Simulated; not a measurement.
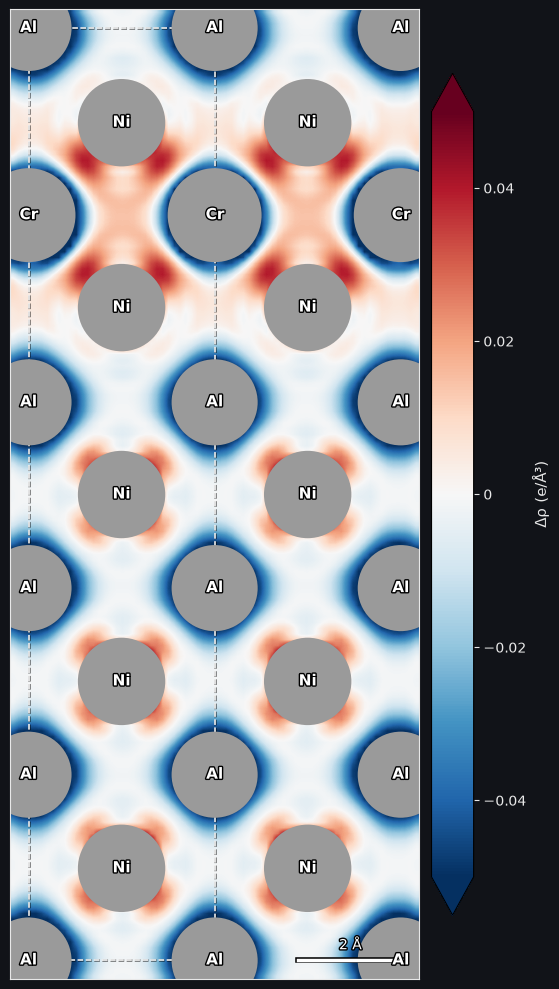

Figure. Al4CrNi15. Density of the crystal less the sum of free-atom densities: a map on the (100) plane of the conventional cell of the magnetic structure, with grey discs over the atomic cores. Cores are masked to 0.8 Å (Al), 0.9 Å (Cr) and 0.8 Å (Ni).

Space group P4/mmm; spin-polarised. Net moment 1.6 μB in the 20-atom cell of the calculation; other magnetic orders weren't tried. r2SCAN tends to overestimate the moments of metals. The cell comes from a database of computed structures, not from a measurement.

Theory: DFT r2SCAN, scalar-relativistic, plane waves, PAW.

Core electrons are frozen (PAW), so the fields are smoothed inside the atomic spheres.

Describe the bonding charge.

Answer. Al–Ni (2.48 Å): Δρ is about zero at the midpoint.
- Cr–Ni (2.48 Å): Δρ is +0.02 e/Å³ at the midpoint.
- Ni–Ni (2.48 Å): Δρ is +0.013 e/Å³ at the midpoint (this contact isn't in the plane drawn).
- Over the whole cell, outside the masked cores, the largest gain, 0.04 e/Å³, lies 0.9 Å from a nickel nucleus and 1.5 Å from a chromium one, and the largest loss lies at the edge of the masked core of Cr.
- The rearranged charge, half the integral of |Δρ|, is about 0.12 e an atom.
- Bader charges: Al +2.05, Cr +0.87 and Ni −0.69 to −0.28 e. Among metals such charges hang on how the charge between the atoms is shared out.

Metal or insulator at this level?

Answer. It is a metal at this level of theory.

Cost: the run behind this (20 atoms in its input) took 15 min (wall time) on 4 threads of Arm Neoverse N1, with a peak memory of 3.9 GiB. The command was `dft run input.yaml --threads 4 --pin off --max-ram 8192MiB --backend cpu --events-out ev --progress --plain --runs-dir out`. The host was shared, and the program was a development build.
